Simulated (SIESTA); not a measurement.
# Cr: 7 runs along one coordinate

System: Cr (2 atoms in the cell).
Method: Kohn-Sham DFT of a periodic cell, LDA, PseudoDojo 0.4 standard, converted to PSML, spin-polarised (SIESTA 5.4.2).

The 7 runs differ only in the geometry, by an even scaling of the cell at fixed fractional positions. The structure derives from a Materials Project entry.

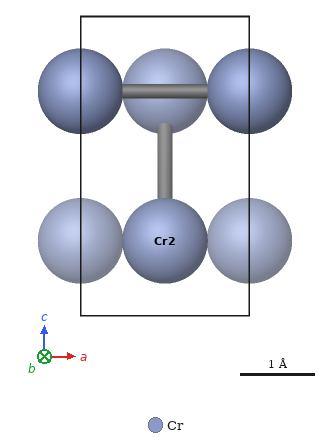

Figure 1. The structure of run 4 (ball-and-stick view of the cell 2 times as large as that of the calculation, set on its symmetry axes, along the b axis; atoms are numbered from 1 in the order of the input). An atom can appear more than once, as a periodic image.

## Input of run 4
```
SystemName                      Cr
SystemLabel                     Cr
NumberOfSpecies                 1
NumberOfAtoms                   2
%block ChemicalSpeciesLabel
  1  24 Cr
%endblock ChemicalSpeciesLabel

LatticeConstant                 1.0 Ang
%block LatticeVectors
     1.1470505050    -2.4670251200     0.0000000000
     1.1470505050     2.4670251200     0.0000000000
     0.0000000000     0.0000000000     4.0643107400
%endblock LatticeVectors
AtomicCoordinatesFormat         Fractional
%block AtomicCoordinatesAndAtomicSpecies
     0.8705325800     0.1294674200     0.7500000000  1  Cr
     0.1294674200     0.8705325800     0.2500000000  1  Cr
%endblock AtomicCoordinatesAndAtomicSpecies

%block kgrid.MonkhorstPack
   10   0   0  0.0
    0  10   0  0.0
    0   0   5  0.0
%endblock kgrid.MonkhorstPack
XC.Functional                   LDA
XC.Authors                      PW92
PAO.BasisSize                   DZP
PAO.EnergyShift                 0.003 Ry
Mesh.Cutoff                     800 Ry
Spin                            polarized
%block DM.InitSpin
    1   3.000
    2   3.000
%endblock DM.InitSpin
OccupationFunction              FD
ElectronicTemperature           0.05 eV
MaxSCFIterations                200
SCF.MustConverge                false
SCF.Mixer.Method                Pulay
SCF.Mixer.Weight                0.1
SCF.Mixer.History               10
SCF.DM.Tolerance                5.0e-05
SCF.H.Tolerance                 1.0e-03 eV
WriteForces                     true
Charge.Mulliken                 end
%block PAO.Basis
  Cr 5
  n=3 0 2
    2.896 0.000
  n=4 0 2
    8.582 0.000
  n=3 1 2
    3.280 0.000
  n=4 1 1
    8.582
  n=3 2 2
    6.330 0.000
%endblock PAO.Basis
```

Command:
```bash
siesta < Cr.fdf > Cr.out 2>&1
```

Run 3 differs from it as follows:
```diff
-     1.1470505050    -2.4670251200     0.0000000000
-     1.1470505050     2.4670251200     0.0000000000
-     0.0000000000     0.0000000000     4.0643107400
+     1.1393519475    -2.4504674055     0.0000000000
+     1.1393519475     2.4504674055     0.0000000000
+     0.0000000000     0.0000000000     4.0370326648
```

## Results, with one run withheld

| run | volume per atom (Å³) | free energy per atom, from the lowest run given (meV) | pressure (GPa) |
| --- | --- | --- | --- |
| 1 | 10.811 | 8.51 | 9.28 |
| 2 | 11.041 | 0.00 | 2.69 |
| 3 | 11.271 | ? | ? |
| 4 | 11.501 | 8.89 | −8.49 |
| 5 | 11.731 | 24.57 | −13.26 |
| 6 | 11.961 | 46.74 | −17.53 |
| 7 | 12.191 | 74.70 | −21.33 |

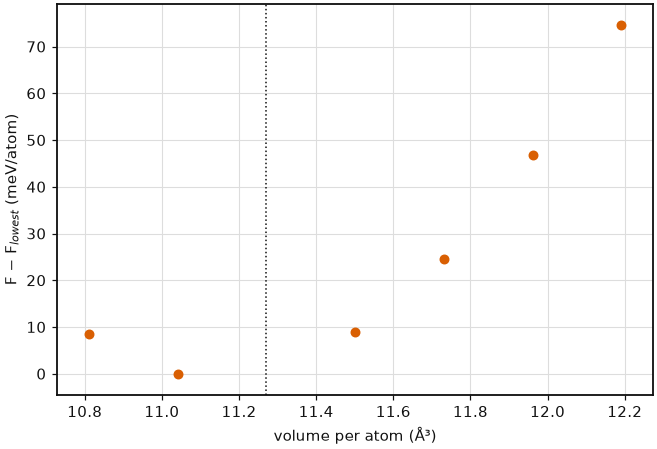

Figure 2. Free energy per atom of the runs given; the dotted line marks run 3.

Fit the runs given and predict run 3.

A cubic polynomial in V^(−2/3) (the Birch–Murnaghan form), fitted to the 6 runs given, misses them by at most 0.01 meV per atom. With x = V^(−2/3) − 0.19603 Å⁻², it reads F = 10.021 − 4924.6 x + 5.5566e+05 x² + 3.3455e+05 x³ (meV per atom). At run 3 it gives 0.43 meV per atom, and the run itself gives 0.43. The slope of the fit gives a pressure −dF/dV of −3.20 GPa there, and the run prints −3.20 GPa. The fit has its minimum at 11.143 Å³ per atom, where V d²F/dV² gives 288 GPa. Cell shape and fractional positions are held, so this is the stiffness under even scaling; the relaxed bulk modulus wasn't computed.

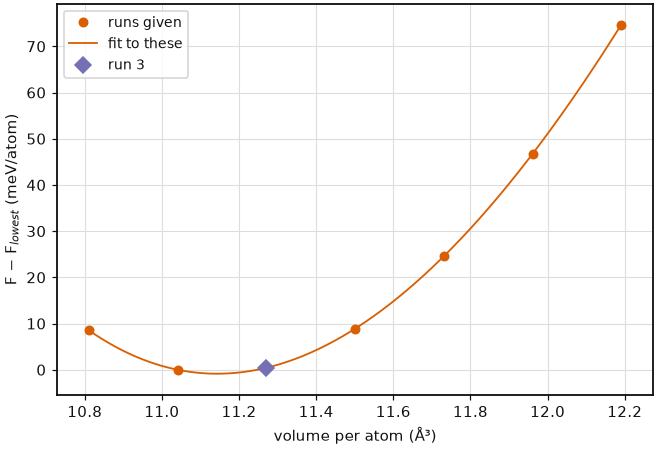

Figure 3. The fit and the withheld run.

## Some lines of the output (run 3)
```
[...]
outcell: Cell volume (Ang**3)        :     22.5423
stepf: Fermi-Dirac step function
siesta: Etot    =     -4833.108093
siesta: FreeEng =     -4833.123156
        iscf     Eharris(eV)        E_KS(eV)     FreeEng(eV)     dDmax    Ef(eV) dHmax(eV)
siesta: E_KS(eV) =            -4839.1493
siesta: E_KS - E_eggbox =     -4839.1493
siesta: Etot    =     -4839.149332
siesta: FreeEng =     -4839.172887
siesta:         Fermi =      -5.662546
siesta: Cell volume =         22.542345 Ang**3
    Orbital volume contribution        =           2.875915 eV
```

Notes: Points of doubt noted for this run: mulliken charges of long orbitals. With a small basis of atomic orbitals these values can differ much from converged plane-wave results.

Run times: 6 of the runs behind this (LDA single point; inputs of 2 atoms) took 4.9 to 6.1 min of wall time each (median 5.3 min), on one thread of Intel Xeon 6975P-C (Granite Rapids). The hosts were shared, so the times are rough.
